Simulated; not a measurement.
**ZnTe: one crystal by all-electron and frozen-core methods**

Aim: solve ZnTe at one geometry with LAPW, all electrons and PAW with frozen cores, and see where they agree. These runs are one point of a series: spin-orbit coupling on, functional pbe.

Program: an electronic-structure code. Level of theory: DFT PBE, with the methods named in each step. These are calculated values, not measurements.

**1. The system as given**

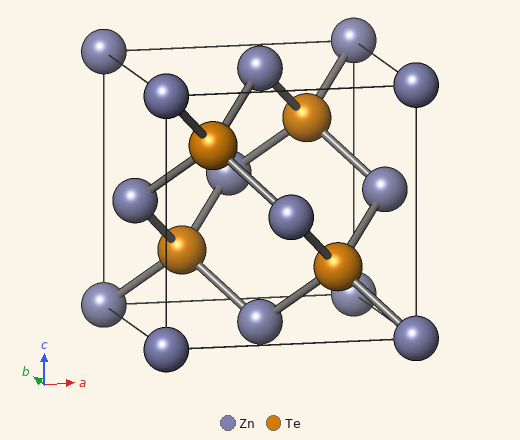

Start, viewed slightly off an axis; zinc blue, tellurium orange. Atoms on the faces are drawn again on the opposite ones. The cell drawn here is the conventional one, which holds 4 of the cells typed in the input.

Structure file:

```cif
data_structure
_symmetry_space_group_name_H-M 'P 1'
_symmetry_Int_Tables_number 1
_cell_length_a 4.2921
_cell_length_b 4.2921
_cell_length_c 4.2921
_cell_angle_alpha 60.000
_cell_angle_beta 60.000
_cell_angle_gamma 60.000
_cell_volume 55.91
loop_
_atom_site_label
_atom_site_type_symbol
_atom_site_fract_x
_atom_site_fract_y
_atom_site_fract_z
_atom_site_occupancy
Zn1 Zn 0.00000 0.00000 0.00000 1
Te1 Te 0.25000 0.25000 0.25000 1
```

The cell comes from a crystallographic database entry that wasn't checked; take it as a given geometry, which may be far from equilibrium.

Atoms are numbered in the order of the input: Zn1, Te2.

**2. LAPW, all electrons**

File input.yaml:

```yaml
crystal:
  lattice:
    - [0.0, 3.035, 3.035]
    - [3.035, 0.0, 3.035]
    - [3.035, 3.035, 0.0]
  atoms:
    - { symbol: Zn, position: [0.0, 0.0, 0.0] }
    - { symbol: Te, position: [0.25, 0.25, 0.25] }
kpoints:
  mp_grid: { grid: [10, 10, 10] }
  band_path:
    path:
      - [0.0, 0.0, 0.0]
      - [-0.5, -0.5, 0.0]
      - [-0.375, -0.375, 0.25]
      - [-0.375, 0.0, 0.375]
      - [0.0, 0.0, 0.0]
      - [0.0, 0.0, 0.5]
      - [-0.5, -0.25, 0.25]
      - [-0.5, -0.5, 0.0]
    npoints: 5
scf:
  occupations: { method: fermi_dirac, width: 0.08 }
hamiltonian:
  xc: pbe
  pseudopotentials: { kind: all_electron, lapw: { basis_error: 0.0005 } }
output:
  forces: true
  stress: true
  eigenvalues: true
magnetization:
  noncollinear: true
  spin_orbit: true
```

Started as:

```sh
$ dft run input.yaml --threads 1 --pin off --max-ram 2048MiB --backend cpu --events-out ev --progress --plain --runs-dir out
```

Log:

```text
LAPW: plane waves up to 8.957 Å⁻¹, error target 5.0e-4 eV per atom; Dirac's equation on spinors; Zn in spheres of 1.296 Å, 20 of its electrons in bands; Te in spheres of 1.332 Å, 24 of its electrons in bands
Engine: dft
Pseudopotentials: kind: all_electron
Pseudopotential: Zn, LAPW, valence charge 20, Dirac's equation, gaussian nucleus
Pseudopotential: Te, LAPW, valence charge 24, Dirac's equation, gaussian nucleus
Functional definition: PBE
  parameter kappa = 0.804
  parameter beta = 0.06672455060314922
  exchange = pbe_x(kappa = kappa, mu = beta*pi^2/3)
  correlation = pbe_c(beta = beta)
non-collinear run that drives no moment, with spin-orbit: no starting moment large enough to seed its density (crystal.atoms[].spin), no starting occupations that ask for one, no magnetisation constraint and no magnetic field, so the semilocal B_xc is pinned to zero
Crystal: 2 atoms, lattice volume = 55.912 Å³
Basis set: ecut = 305.65919612418435 eV, 645 PW (Γ), exchange–correlation at level 2
Bands: 54, of which v1, the nominal top of the filled ones, is band 44 counted from 1 (43 counted from 0)
Symmetry: 24 space group operations + 24 with time reversal
Magnetic group: BNS 216.75 (UNI 1577), of the structure as read, at distance tolerance 3.8e-5 Å
k-points: 47 of 1000 (time reversal used)
Non-local potential: Zn, projectors of the file, none
Non-local potential: Te, projectors of the file, none
Initial density: superposition of atomic densities (chi_scale 0.1, normalization cell, long waves kept (reshape's long-wave potential 0.00 eV rms))
Initial wavefunctions: plane waves of lowest kinetic energy (no species holds an atomic orbital)
Functional: x = pbe(κ = 0.804, μ = 0.2195149727645171), c = pbe(β = 0.06672455060314922)
iter 1 solved again at ethr=8.58e-4 eV; its pass at ethr=1.00e-1 eV (dr2=3.78e-1 eV) is discarded
SCF iter   1: F=—  HF=-233823.684224 eV  |F-HF|=—  |Δ(HF+E_count)|=         —  Δρ=2.13e-2  dr2=3.78e-1  dr2_m=0.00e0 (ungated)  ethr=8.58e-4  |M|=0.00e0 ∫|m|=0.00e0 μB  β_m=0.30  ⟨swp⟩=2.2  Hψ=16307  notcnv=0
preconditioner: auto → none  [insulator: Δε(μ)=1.223 eV  Ē_g=11.213 eV  σ=0.080 eV  W_gap=1.00  n_scr=14 (ndim 8)  ℏωp=21.1 eV  f_vac=0.173  D(μ)=0.00/eV (n_scr^D=0)  ε∞_Penn≈4.5]
SCF iter   2: F=—  HF=-233823.525285 eV  |F-HF|=—  |Δ(HF+E_count)|=   1.59e-1  Δρ=1.17e-2  dr2=8.11e-2  dr2_m=0.00e0 (ungated)  ethr=8.58e-4  |M|=0.00e0 ∫|m|=0.00e0 μB  β_m=0.34  ⟨swp⟩=2.0  Hψ=7527  notcnv=0
SCF iter   3: F=—  HF=-233823.508149 eV  |F-HF|=—  |Δ(HF+E_count)|=   1.71e-2  Δρ=6.87e-3  dr2=2.34e-2  dr2_m=0.00e0 (ungated)  ethr=1.84e-4  |M|=0.00e0 ∫|m|=0.00e0 μB  β_m=0.44  ⟨swp⟩=2.0  Hψ=7056  notcnv=0
iter 4 solved again at ethr=3.24e-6 eV; its pass at ethr=5.31e-5 eV (dr2=1.43e-3 eV) is discarded
SCF iter   4: F=—  HF=-233823.505885 eV  |F-HF|=—  |Δ(HF+E_count)|=         —  Δρ=1.80e-3  dr2=1.43e-3  dr2_m=0.00e0 (ungated)  ethr=3.24e-6  |M|=0.00e0 ∫|m|=0.00e0 μB  β_m=0.53  ⟨swp⟩=2.0  Hψ=12200  notcnv=0
the basis was enlarged: its passes take 1.4 MiB over the memory plan, 1 of 1 planned eigensolver slots
SCF iter   5: F=—  HF=-233823.506223 eV  |F-HF|=—  |Δ(HF+E_count)|=   3.38e-4  Δρ=2.04e-4  dr2=1.84e-5  dr2_m=0.00e0 (ungated)  ethr=3.24e-6  |M|=0.00e0 ∫|m|=0.00e0 μB  β_m=0.56  ⟨swp⟩=2.0  Hψ=7056  notcnv=0
SCF iter   6: F=—  HF=-233823.506243 eV  |F-HF|=—  |Δ(HF+E_count)|=   1.92e-5  Δρ=5.29e-5  dr2=1.16e-6  dr2_m=0.00e0 (ungated)  ethr=4.17e-8  |M|=0.00e0 ∫|m|=0.00e0 μB  β_m=0.72  ⟨swp⟩=3.0  Hψ=7329  notcnv=0
SCF iter   7: F=-233823.506246 eV  HF=-233823.506246 eV  |F-HF|=2.37e-8  |Δ(HF+E_count)|=   3.10e-6  Δρ=4.72e-6  dr2=1.15e-8  dr2_m=0.00e0 (ungated)  ethr=2.63e-9  |M|=0.00e0 ∫|m|=0.00e0 μB  ⟨swp⟩=3.0  Hψ=7497  notcnv=0
SCF 1 converged in 7 iterations: F = -233823.506246 eV  dr2 = 1.15e-8
NSCF: frozen V_eff on 36 k-points
SCF converged after 7 iterations
Magnetization: |M| = 0.0000 μB,  M = (+0.0000, +0.0000, +0.0000) μB
Absolute magnetization: 0.0000 μB (∫|m|)
  site 0: m = (+0.0000, +0.0000, +0.0000) μB, |m| = 0.0000 μB  (R = 1.30 Å)
  site 1: m = (+0.0000, +0.0000, +0.0000) μB, |m| = 0.0000 μB  (R = 1.33 Å)
Free energy (F): -233823.506246 eV
Harris-Foulkes:  -233823.506246 eV  (|F-HF|=2.37e-8)
Internal energy: -233823.506238 eV  (E = F + TS)
E sigma→0 (E₀):  -233823.506242 eV
Entropy (-TS):   -0.000008 eV (-0.004 meV/atom)
Fermi energy:    10.068109 eV
--- Per-component energies (eV) ---
  E_band       = -1766.157987
  E_kinetic    = 245364.058536
  E_xc         = -6745.189729
  E_electrostatic = -472442.375045  (all electrons and nuclei)
  E_smearing   = -0.000008  (= −TS)
  E_closure    = 0.000000  (closes the sum)
  E_atoms      = -233818.322959  (free atoms, spherical and without spin; not in F)
  Σ components = -233823.506246   (vs F -233823.506246, Δ=0.00e0)
  Basis errors (estimates in eV, not in F): energy 2.2e-4 per atom: plane waves 2.0e-4 (1.2e-4 summed), levels above the bands 1.3e-42, relativity 3.5e-8, radial functions 2.1e-5, core shells 2.4e-8; eigenvalues (radial functions only) 4.7e-7; not estimated: angular momenta, meshes, grids; target (lapw.basis_error) 5.0e-4; muffin-tin radii Zn 1.296 Å, Te 1.332 Å
--- Forces (eV/Å), atoms counted from 1 ---
  atom   1  Zn    -0.00000000     0.00000000    -0.00000000
  atom   2  Te     0.00000000    -0.00000000     0.00000000
  max |Σ_I F_I| component: 3.59e-17 eV/Å
--- Stress (GPa, compression-positive) ---
        2.683642      -0.000000      -0.000000
       -0.000000       2.683642       0.000000
       -0.000000       0.000000       2.683642
  P = ⅓ Tr σ = 2.6836 GPa (26.836 kbar)
--- Band table (eV; the first three rows and the last of 47) ---
  k-point 0: bands = ["-149.5797", "-149.5797", "-116.5514", "-116.5514", "-106.4094", "-106.4094", "-96.7023", "-96.7023", "-96.7023", "-96.7023", "-72.7949", "-72.7949", "-69.7298", "-69.7298", "-69.7298", "-69.7298", "-27.8787", "-27.8787", "-27.8787", "-27.8787", "-26.4195", "-26.4195", "-26.4130", "-26.4130", "-26.4130", "-26.4130", "-2.6713", "-2.6713", "2.1208", "2.1208", "2.1208", "2.1208", "2.3556", "2.3556", "2.5693", "2.5693", "2.5693", "2.5693", "8.5953", "8.5953", "9.4877", "9.4877", "9.4877", "9.4877", "10.5366", "10.5366", "13.5184", "13.5184", "13.6410", "13.6410", "13.6410", "13.6410", "16.5210", "16.5210"]
  k-point 1: bands = ["-149.5797", "-149.5797", "-116.5514", "-116.5514", "-106.4094", "-106.4094", "-96.7023", "-96.7023", "-96.7023", "-96.7023", "-72.7949", "-72.7949", "-69.7298", "-69.7298", "-69.7298", "-69.7298", "-27.8787", "-27.8786", "-27.8786", "-27.8786", "-26.4194", "-26.4194", "-26.4130", "-26.4130", "-26.4129", "-26.4129", "-2.6006", "-2.6006", "2.1159", "2.1282", "2.1282", "2.1315", "2.3624", "2.3624", "2.5633", "2.5667", "2.5667", "2.5812", "8.0417", "8.0417", "8.9165", "8.9165", "9.3635", "9.3690", "11.2054", "11.2054", "13.6729", "13.6729", "13.7418", "13.7418", "13.8203", "13.8280", "17.1120", "17.1120"]
  k-point 2: bands = ["-149.5797", "-149.5797", "-116.5514", "-116.5514", "-106.4094", "-106.4094", "-96.7023", "-96.7023", "-96.7023", "-96.7023", "-72.7949", "-72.7949", "-69.7298", "-69.7298", "-69.7298", "-69.7298", "-27.8786", "-27.8786", "-27.8784", "-27.8784", "-26.4192", "-26.4192", "-26.4130", "-26.4130", "-26.4126", "-26.4126", "-2.4038", "-2.4038", "2.1178", "2.1433", "2.1544", "2.1544", "2.3835", "2.3835", "2.5623", "2.5623", "2.5664", "2.5957", "6.7042", "6.7042", "8.5592", "8.5592", "9.0855", "9.0937", "11.4439", "11.4439", "14.0734", "14.0734", "14.1785", "14.1910", "14.5072", "14.5072", "17.7933", "17.7933"]
  k-point 46: bands = ["-149.5797", "-149.5797", "-116.5514", "-116.5514", "-106.4094", "-106.4094", "-96.7023", "-96.7023", "-96.7023", "-96.7023", "-72.7949", "-72.7949", "-69.7298", "-69.7298", "-69.7298", "-69.7298", "-27.8782", "-27.8781", "-27.8779", "-27.8778", "-26.4185", "-26.4182", "-26.4124", "-26.4124", "-26.4123", "-26.4122", "-1.4490", "-1.4486", "2.1796", "2.2202", "2.2319", "2.3877", "2.4616", "2.5411", "2.5641", "2.6130", "2.8071", "2.8810", "4.1264", "4.3504", "6.0819", "6.5013", "6.6076", "6.6677", "13.1625", "13.4871", "13.5145", "13.5418", "15.6513", "15.6983", "15.8491", "15.9258", "19.6042", "20.0438"]
```

Run time: 48 s. Hardware: 1 thread of AMD EPYC 9R45 (Zen 5), shared host; peak memory 0.71 GiB.

Result: pressure 2.68 GPa; gap 1.05 eV, direct at Γ.

Levels at the path's labelled points, in eV from the valence-band top:

```
point  band 41  band 42  band 43  band 44  band 45  band 46  band 47
    Γ     0.00     0.00     0.00     0.00     1.05     1.05     4.03
    X    -2.71    -2.71    -2.32    -2.32     1.97     1.97     2.08
    U    -3.62    -3.30    -2.14    -2.11     2.35     2.38     4.38
    K    -3.62    -3.30    -2.14    -2.11     2.35     2.38     4.38
    Γ     0.00     0.00     0.00     0.00     1.05     1.05     4.03
    L    -1.48    -1.48    -0.96    -0.96     1.53     1.53     4.75
    W    -3.47    -3.01    -2.94    -2.86     4.04     4.47     4.57
    X    -2.71    -2.71    -2.32    -2.32     1.97     1.97     2.08
```

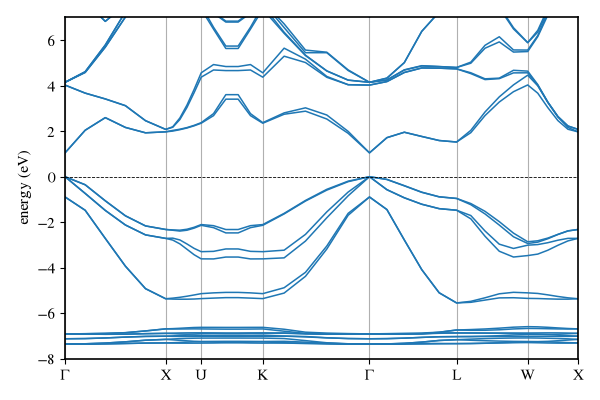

The leg U–K joins two equivalent points. Bands along the path, counted from its valence-band top.

**3. PAW with frozen cores**

input.yaml, as its differences from that of step 2:

```diff
@@ -25,3 +25,3 @@
   xc: pbe
-  pseudopotentials: { kind: all_electron, lapw: { basis_error: 0.0005 } }
+  pseudopotentials: { kind: paw_fr }
 output:
@@ -30,2 +30,7 @@
   eigenvalues: true
+  efg: { contact_densities: true }
+  write_density: true
+  write_potential: true
+  elf: true
+  volumetric_format: npy
 magnetization:
```

Started as:

```sh
$ dft run input.yaml --threads 1 --pin off --max-ram 2048MiB --backend cpu --events-out ev --progress --plain --runs-dir out
```

Log (excerpt; [...] marks lines left out):

```text
[...]
Pseudopotentials: kind: paw_fr
Pseudopotential: Zn, paw_fr, valence charge 12, recommended cutoff 420 eV (normal)#standard-fr
Pseudopotential: Te, paw_fr, valence charge 16, recommended cutoff 420 eV (normal)#standard-fr
[... 1 set-up line as earlier in the session ...]
[...]
non-collinear run that drives no moment, with spin-orbit: no starting moment large enough to seed its density (crystal.atoms[].spin), no starting occupations that ask for one, no magnetisation constraint and no magnetic field, so the semilocal B_xc is pinned to zero
Crystal: 2 atoms, lattice volume = 55.912 Å³
Basis set: ecut = 420 eV, 1067 PW (Γ), exchange–correlation on 60×60×60 points (8 copies of the dense FFT grid, shifted against one another)
Bands: 36, of which v1, the nominal top of the filled ones, is band 28 counted from 1 (27 counted from 0)
[... 1 set-up line as earlier in the session ...]
[...]
NSCF: frozen V_eff on 36 k-points
SCF converged after 9 iterations
Magnetization: |M| = 0.0000 μB,  M = (+0.0000, +0.0000, +0.0000) μB
Absolute magnetization: 0.0000 μB (∫|m|)
  site 0: m = (+0.0000, +0.0000, +0.0000) μB, |m| = 0.0000 μB  (R = 1.08 Å)
  site 1: m = (+0.0000, +0.0000, +0.0000) μB, |m| = 0.0000 μB  (R = 1.08 Å)
Free energy (F): -10302.675176 eV
[...]
E sigma→0 (E₀):  -10302.675172 eV
Entropy (-TS):   -0.000008 eV (-0.004 meV/atom)
Fermi energy:    8.077239 eV
[...]
--- Forces (eV/Å), atoms counted from 1 ---
  atom   1  Zn     0.00000000    -0.00000000    -0.00000000
  atom   2  Te    -0.00000000     0.00000000     0.00000000
[...]
--- Stress (GPa, compression-positive) ---
        2.673608      -0.000000      -0.000000
        0.000000       2.673608       0.000000
       -0.000000       0.000000       2.673608
  P = ⅓ Tr σ = 2.6736 GPa (26.736 kbar)
--- Band table (eV; the first three rows and the last of 47) ---
[...]
```

Wall time 13 s (1 thread of AMD EPYC 9R45 (Zen 5), shared host); peak memory 0.74 GiB.

This run gives: pressure 2.67 GPa; gap 1.05 eV, direct at Γ.

The fields are shown in the conventional cell, carried over from the run's grid by interpolation.

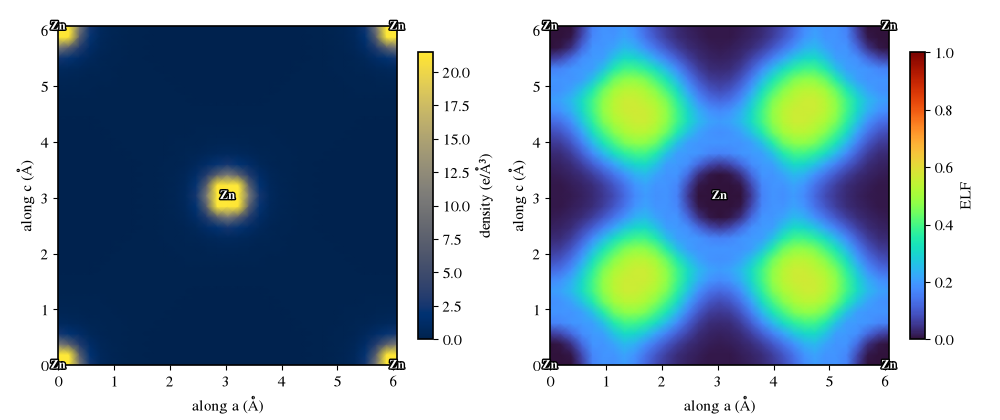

Density (left) and ELF (right) in the ac plane at y = 0.000 (fractional), which holds Zn. Only atoms in the plane are labelled; the density scale stops at 21.47 e/Å³. Both are smooth fields of the valence electrons: close to the nuclei they are not physical.

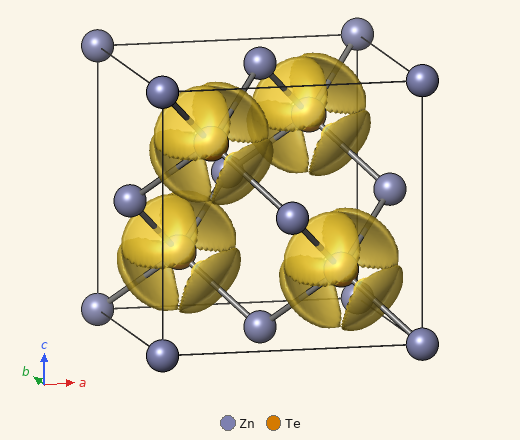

Surface of ELF = 0.64, drawn in one cell.

Outside the cores ELF peaks at 0.70 on the Te–Zn line, 1.2 Å from Te.

**4. The methods compared**

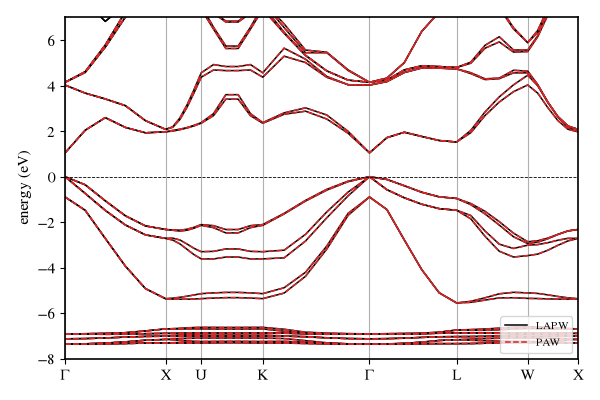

The leg U–K joins two equivalent points. Bands of 2 runs (LAPW; PAW) drawn together, counted from each run's valence-band top.

| method | pressure (GPa) | gap (eV) | SCF cycles | time |
| --- | --- | --- | --- | --- |
| LAPW | 2.68 | 1.05 | 7 | 48 s |
| PAW | 2.67 | 1.05 | 9 | 13 s |

**5. Summary of results**

| quantity | value |
| --- | --- |
| pressure | LAPW 2.68, PAW 2.67 GPa |
| gap (LAPW) | 1.05 eV, direct at Γ |
| highest ELF (PAW) | 0.70, 1.24 Å from Te |

What this shows: At this geometry the cell is under compression of 2.7 GPa, so it would expand if let go. The gap is 1.05 eV, direct at Γ. It is the Kohn-Sham gap of a semilocal functional. PAW lies -0.01 GPa from LAPW in pressure and less than 0.01 eV in the gap. The price, with the outputs that each input asks for: 48 s for LAPW against 13 s for PAW, about 4 to one.
